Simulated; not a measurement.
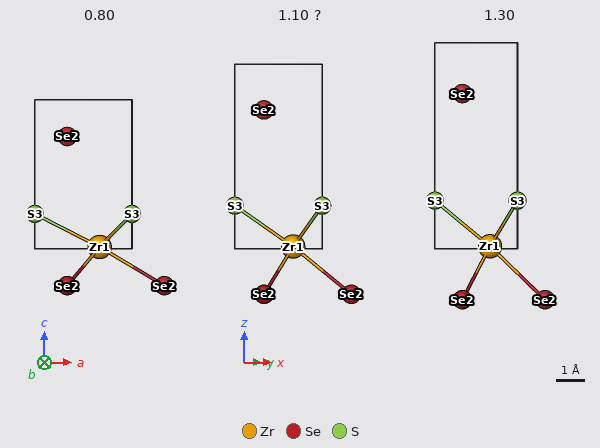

A scan of solid ZrSeS (P3m1): the ratio of the cell's length along z to its lengths across, counted as 1 for the reference, is changed at fixed volume (a c/a path), with the atoms kept at their fractional coordinates. x, y and z are the Cartesian axes of the input. Style: ball-and-stick. Shown: the cell of the calculation, repeated 1 × 2 × 1 with one cell outlined, along the b axis.

All numbers below come from DFT PBEsol, scalar-relativistic, plane waves, PAW. (plane-wave cutoff 420 eV; k-point mesh 9 × 9 × 6; occupations gaussian; smearing width 0.05 eV; no spin polarisation). Energies (free energies at the smearing named) are counted from the cell as listed in its source, which wasn't relaxed.

| axial ratio over its reference value | energy change (meV/atom) |
| --- | --- |
| 0.80 | 166.4 |
| 0.85 | 99.7 |
| 0.92 | 34.9 |
| 0.96 | 12.3 |
| 1.00 | 0.0 |
| 1.05 | −1.2 |
| 1.10 | ? |
| 1.20 | 80.3 |
| 1.30 | 184.1 |

> Fill in the missing row.

A straight line between the two neighbours gives 26.0 meV/atom. A cubic through the four nearest rows (1.00, 1.05, 1.20, 1.30) gives, with Lagrange weights, (−0.3333)(0.0) + (1.0667)(−1.2) + (0.3333)(80.3) + (−0.0667)(184.1) = 13.2 meV/atom. The calculation gives 13.2 meV/atom, so the cubic is right to the digits shown and the straight line 12.8 meV/atom too high, as the curve bends upwards here.

The whole profile:

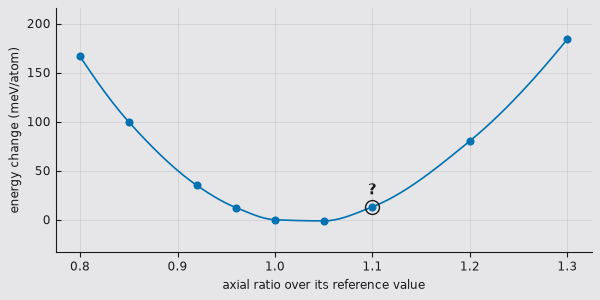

Cost: 9 of the runs behind this (PBEsol single point; inputs of 3 atoms) took 14 to 17 s of wall time each (median 16 s), on one thread (processor not recorded). The program was a development build.
